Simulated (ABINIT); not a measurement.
# Run report: C, single-point calculation

C (C2/m, 2 atoms in the cell), computed with Kohn-Sham DFT of a periodic cell, LDA, PseudoDojo NC SR LDA v0.4.1 standard, no spin polarisation (ABINIT 10.8.3).

The structure derives from a Materials Project entry.

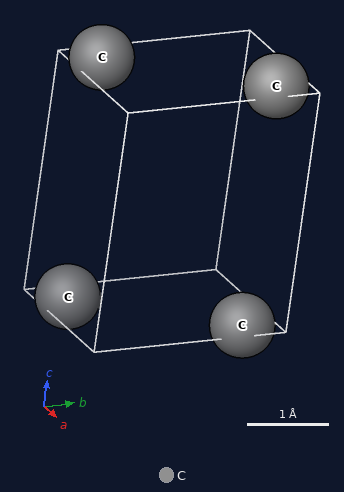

**Figure 1.** The structure as given in the input (ball-and-stick view of the reduced cell, seen slightly off an axis). An atom can appear more than once, as a periodic image.

### Input
```
# Pseudopotentials
pp_dirpath "./"
pseudos "C.upf"

# Structure
acell 2.4564546488 2.4564546488 3.7645254158 Angstrom
rprim
     0.8660124494    -0.5000224370     0.0000000000
     0.8660124494     0.5000224370     0.0000000000
    -0.3663329314     0.0000000000     0.9304838437
ntypat 1
znucl 6
natom 2
typat 1 1
xred
     0.1666444700     0.1666444700     0.9999069600
     0.8333555300     0.8333555300     0.0000930400
chkprim 0
chksymtnons 0
tolsym 1.0e-6

# Plane-wave basis
ecut 31.0

# k points
kptopt 1
ngkpt 10 10 6
nshiftk 1
shiftk 0.0 0.0 0.0

# Exchange and correlation
ixc 7

# Bands and occupations
nband 8
occopt 3
tsmear 0.05 eV

# SCF cycle
nstep 100
tolvrs 1.0e-10

# Output
iomode 3
prtwf 0
prtden 0
prteig 0
prtebands 0
enunit 2
```

Run on 1 thread of Intel Xeon (Granite Rapids), 64 GiB of memory available, shared host.

Run as:
```bash
abinit run.abi > log 2>&1
```

### What the program printed
```
.Version 10.8.3 of ABINIT
 Symmetries : space group C2/m (# 12); Bravais mC (1-face-center monocl.)
================================================================================
 Values of the parameters that define the memory need of the present run
     intxc =       0    ionmov =       0      iscf =       7    lmnmax =       4
     lnmax =       4     mgfft =      36  mpssoang =       2    mqgrid =    3001
     natom =       2  nloc_mem =       1    nspden =       1   nspinor =       1
    nsppol =       1      nsym =       4    n1xccc =    2501    ntypat =       1
    occopt =       3   xclevel =       1
       mpw =        1031          nfft =       20736          nkpt =         172
================================================================================
================================================================================

--------------------------------------------------------------------------------
------------- Echo of variables that govern the present computation ------------
--------------------------------------------------------------------------------
 -outvars: echo values of preprocessed input variables --------
            acell      4.6420265269E+00  4.6420265269E+00  7.1139220299E+00 Bohr
              amu      1.20110000E+01
          chkprim           0
      chksymtnons           0
             ecut      3.10000000E+01 Hartree
           enunit           2
                       outvar_i_n : Printing only first  50 k-points.
              ixc           7
                       outvar_i_n : Printing only first  50 k-points.
         kptrlatt       10    0    0      0   10    0      0    0    6
          kptrlen      4.26835322E+01
            natom           2
            nband           8
            ngfft          24      24      36
             nkpt         172
            nstep         100
             nsym           4
           ntypat           1
                       prtocc : prtvol=0, do not print more k-points.
           occopt           3
           prtden           0
        prtebands           0
           prteig           0
            prtwf           0
            rprim      8.6601244940E-01 -5.0002243700E-01  0.0000000000E+00
                       8.6601244940E-01  5.0002243700E-01  0.0000000000E+00
                      -3.6633293140E-01  0.0000000000E+00  9.3048384370E-01
          spgroup          12
           tolsym      1.00000000E-06
           tolvrs      1.00000000E-10
           tsmear      1.83746611E-03 Hartree
            typat      1  1
                       outvars : Printing only first  50 k-points.
           xangst     -6.6992899202E-01  9.9820943439E-18  3.5025041753E+00
                       3.5454999756E+00  5.2408291641E-17  3.2590331051E-04
            xcart     -1.2659823187E+00  1.8863424473E-17  6.6187736461E+00
                       6.7000239333E+00  9.9037317928E-17  6.1586800040E-04
             xred      1.6664447000E-01  1.6664447000E-01  9.9990696000E-01
                       8.3335553000E-01  8.3335553000E-01  9.3040000000E-05
            znucl        6.00000

================================================================================

 chkinp: Checking input parameters for consistency.

================================================================================
== DATASET  1 ==================================================================

--- !DatasetInfo
iteration_state: {dtset: 1, }
dimensions: {natom: 2, nkpt: 172, mband: 8, nsppol: 1, nspinor: 1, nspden: 1, mpw: 1031, }
cutoff_energies: {ecut:  31.0, pawecutdg:  -1.0, }
electrons: {nelect:   8.00000000E+00, charge:   0.00000000E+00, occopt:   3.00000000E+00, tsmear:   1.83746611E-03, }
meta: {optdriver: 0, ionmov: 0, optcell: 0, iscf: 7, paral_kgb: 0, }
...

 Exchange-correlation functional for the present dataset will be:
  LDA: Perdew-Wang 92 LSD fit to Ceperley-Alder data - ixc=7
  J.P.Perdew and Y.Wang, PRB 45, 13244 (1992)

 Real(R)+Recip(G) space primitive vectors, cartesian coordinates (Bohr,Bohr^-1):
 R(1)=  4.0200528 -2.3211174  0.0000000  G(1)=  0.1243765 -0.2154135  0.0489672
 R(2)=  4.0200528  2.3211174  0.0000000  G(2)=  0.1243765  0.2154135  0.0489672
 R(3)= -2.6060639  0.0000000  6.6193895  G(3)=  0.0000000  0.0000000  0.1510713
 Unit cell volume ucvol=  1.2353124E+02 bohr^3
 Angles (23,13,12)=  1.08496630E+02  1.08496630E+02  6.00029689E+01 degrees

 getcut: wavevector=  0.0000  0.0000  0.0000  ngfft=  24  24  36
         ecut(hartree)=     31.000   => boxcut(ratio)=   2.01990

--- Pseudopotential description ------------------------------------------------
- pspini: atom type   1  psp file is ./C.upf
12 -1012 1 -1 1234                            pspcod,pspxc,lmax,lloc,mmax
     nproj     2     2

   6.96164805E+01                                ecore*ucvol(ha*bohr**3)
--------------------------------------------------------------------------------

================================================================================

--- !BeginCycle
iteration_state: {dtset: 1, }
solver: {iscf: 7, nstep: 100, nline: 4, wfoptalg: 0, }
tolerances: {tolvrs: 1.00E-10, }
...

     iter   Etot(hartree)      deltaE(h)  residm     vres2
 ETOT  1  -12.031193546438    -1.203E+01 1.160E-01 1.648E+02
 ETOT  2  -12.060551891236    -2.936E-02 1.421E-02 4.724E+00
 ETOT  3  -12.060819022720    -2.671E-04 3.373E-03 6.521E-01
 ETOT  4  -12.060863185027    -4.416E-05 3.642E-03 9.352E-04
 ETOT  5  -12.060863256051    -7.102E-08 1.046E-03 1.257E-05
 ETOT  6  -12.060863257141    -1.090E-09 2.979E-03 1.544E-07
 ETOT  7  -12.060863257157    -1.590E-11 4.565E-04 1.906E-09
 ETOT  8  -12.060863257157    -4.228E-13 6.499E-04 3.467E-12

 At SCF step    8       vres2   =  3.47E-12 < tolvrs=  1.00E-10 =>converged.

 Cartesian components of stress tensor (hartree/bohr^3)
  sigma(1 1)=  2.58625724E-04  sigma(3 2)=  0.00000000E+00
  sigma(2 2)=  2.61008667E-04  sigma(3 1)=  1.09226303E-06
  sigma(3 3)=  1.61395287E-04  sigma(2 1)=  0.00000000E+00

--- !ResultsGS
iteration_state: {dtset: 1, }
comment   : Summary of ground state results
lattice_vectors:
- [  4.0200528,  -2.3211174,   0.0000000, ]
- [  4.0200528,   2.3211174,   0.0000000, ]
- [ -2.6060639,   0.0000000,   6.6193895, ]
lattice_lengths: [   4.64203,    4.64203,    7.11392, ]
lattice_angles: [108.497, 108.497,  60.003, ] # degrees, (23, 13, 12)
lattice_volume:   1.2353124E+02
convergence: {deltae: -4.228E-13, res2:  3.467E-12, residm:  6.499E-04, diffor: null, }
etotal    :  -1.20608633E+01
entropy   :   0.00000000E+00
fermie    :   1.65581140E-01
cartesian_stress_tensor: # hartree/bohr^3
- [  2.58625724E-04,   0.00000000E+00,   1.09226303E-06, ]
- [  0.00000000E+00,   2.61008667E-04,   0.00000000E+00, ]
- [  1.09226303E-06,   0.00000000E+00,   1.61395287E-04, ]
pressure_GPa:  -6.6789E+00
xred      :
- [  1.6664E-01,   1.6664E-01,   9.9991E-01,  C]
- [  8.3336E-01,   8.3336E-01,   9.3040E-05,  C]
cartesian_forces: # hartree/bohr
- [ -5.14440423E-05,  -9.48687273E-22,   9.79655103E-05, ]
- [  5.14440423E-05,   9.48687273E-22,  -9.79655103E-05, ]
force_length_stats: {min:   1.10651393E-04, max:   1.10651393E-04, mean:   1.10651393E-04, }
...

 Integrated electronic density in atomic spheres:
 ------------------------------------------------
 Atom  Sphere_radius  Integrated_density
    1        2.00000          4.79892599
    2        2.00000          4.79892599
================================================================================

 ----iterations are completed or convergence reached----

 Mean square residual over all n,k,spin=   19.661E-07; max=  64.986E-05
 reduced coordinates (array xred) for    2 atoms
       0.166644470000      0.166644470000      0.999906960000
       0.833355530000      0.833355530000      0.000093040000
 rms dE/dt=  4.8232E-04; max dE/dt=  7.8254E-04; dE/dt below (all hartree)
    1       0.000206807764      0.000206807764     -0.000782538334
    2      -0.000206807764     -0.000206807764      0.000782538334

 cartesian coordinates (angstrom) at end:
    1     -0.66992899201843     0.00000000000000     3.50250417528941
    2      3.54549997561322     0.00000000000000     0.00032590331051

 cartesian forces (hartree/bohr) at end:
    1     -0.00005144404228    -0.00000000000000     0.00009796551029
    2      0.00005144404228     0.00000000000000    -0.00009796551029
 frms,max,avg= 6.3884611E-05 9.7965510E-05   0.000E+00  0.000E+00  0.000E+00 h/b

 cartesian forces (eV/Angstrom) at end:
    1     -0.00264535901507    -0.00000000000000     0.00503758908403
    2      0.00264535901507     0.00000000000000    -0.00503758908403
 frms,max,avg= 3.2850788E-03 5.0375891E-03   0.000E+00  0.000E+00  0.000E+00 e/A
 length scales=  4.642026526945  4.642026526945  7.113922029881 bohr
              =  2.456454648800  2.456454648800  3.764525415800 angstroms
 Fermi (or HOMO) energy (hartree) =   0.16558   Average Vxc (hartree)=  -0.39038
 Eigenvalues (hartree) for nkpt= 172  k points:
 kpt#   1, nband=  8, wtk=  0.00167, kpt=  0.0000  0.0000  0.0000 (reduced coord)
  -0.55404   -0.08906    0.05292    0.05305    0.29222    0.47409    0.47420    0.58143
      occupation numbers for kpt#   1
   2.00000    2.00000    2.00000    2.00000    0.00000    0.00000    0.00000    0.00000
 prteigrs : prtvol=0 or 1, do not print more k-points.

 Fermi (or HOMO) energy (eV) =   4.50569   Average Vxc (eV)= -10.62286
 Eigenvalues (   eV  ) for nkpt= 172  k points:
 kpt#   1, nband=  8, wtk=  0.00167, kpt=  0.0000  0.0000  0.0000 (reduced coord)
 -15.07612   -2.42354    1.44012    1.44356    7.95184   12.90075   12.90369   15.82143
 prteigrs : prtvol=0 or 1, do not print more k-points.

--- !EnergyTerms
iteration_state     : {dtset: 1, }
comment             : Components of total free energy in Hartree
kinetic             :  8.45704978348860E+00
hartree             :  3.72359185011976E+00
xc                  : -4.27877129542657E+00
Ewald energy        : -7.95235816341277E+00
psp_core            :  5.63553649932264E-01
local_psp           : -1.19267007999839E+01
non_local_psp       : -6.47228280601654E-01
internal            : -1.20608632558843E+01
'-kT*entropy'       : -1.27296265073225E-09
total_energy        : -1.20608632571572E+01
total_energy_eV     : -3.28192808550466E+02
band_energy         : -1.37326409860561E+00
...

 Cartesian components of stress tensor (hartree/bohr^3)
  sigma(1 1)=  2.58625724E-04  sigma(3 2)=  0.00000000E+00
  sigma(2 2)=  2.61008667E-04  sigma(3 1)=  1.09226303E-06
  sigma(3 3)=  1.61395287E-04  sigma(2 1)=  0.00000000E+00

-Cartesian components of stress tensor (GPa)         [Pressure= -6.6789E+00 GPa]
- sigma(1 1)=  7.60903151E+00  sigma(3 2)=  0.00000000E+00
- sigma(2 2)=  7.67914011E+00  sigma(3 1)=  3.21354879E-02
- sigma(3 3)=  4.74841328E+00  sigma(2 1)=  0.00000000E+00

== END DATASET(S) ==============================================================
================================================================================

 -outvars: echo values of variables after computation  --------
            acell      4.6420265269E+00  4.6420265269E+00  7.1139220299E+00 Bohr
           etotal     -1.2060863257E+01
            fcart     -5.1444042278E-05 -9.4868727318E-22  9.7965510292E-05
                       5.1444042278E-05  9.4868727318E-22 -9.7965510292E-05
            rprim      8.6601244940E-01 -5.0002243700E-01  0.0000000000E+00
                       8.6601244940E-01  5.0002243700E-01  0.0000000000E+00
                      -3.6633293140E-01  0.0000000000E+00  9.3048384370E-01
           strten      2.5862572439E-04  2.6100866712E-04  1.6139528679E-04
                       0.0000000000E+00  1.0922630318E-06  0.0000000000E+00
           xangst     -6.6992899202E-01  9.9820943439E-18  3.5025041753E+00
                       3.5454999756E+00  5.2408291641E-17  3.2590331051E-04
             xred      1.6664447000E-01  1.6664447000E-01  9.9990696000E-01
                       8.3335553000E-01  8.3335553000E-01  9.3040000000E-05
 Calculation completed.
```

### Results in brief

```tsv
quantity	value
outcome	converged
space group (tolerance 0.01 Å)	C2/m (12)
electrons treated	8
free energy	−328.1928 eV
Fermi energy	4.506 eV
gap on the k-point mesh	1.35 eV
pressure	−6.68 GPa
largest force (length of the vector)	0.006 eV/Å
wall time	15 s
peak memory	0.08 GiB
```

### Remarks

Points of doubt noted for this run: cutoff too low for stress. The cell is under a tension of 6.7 GPa at this level, so it is not at its volume of zero pressure.
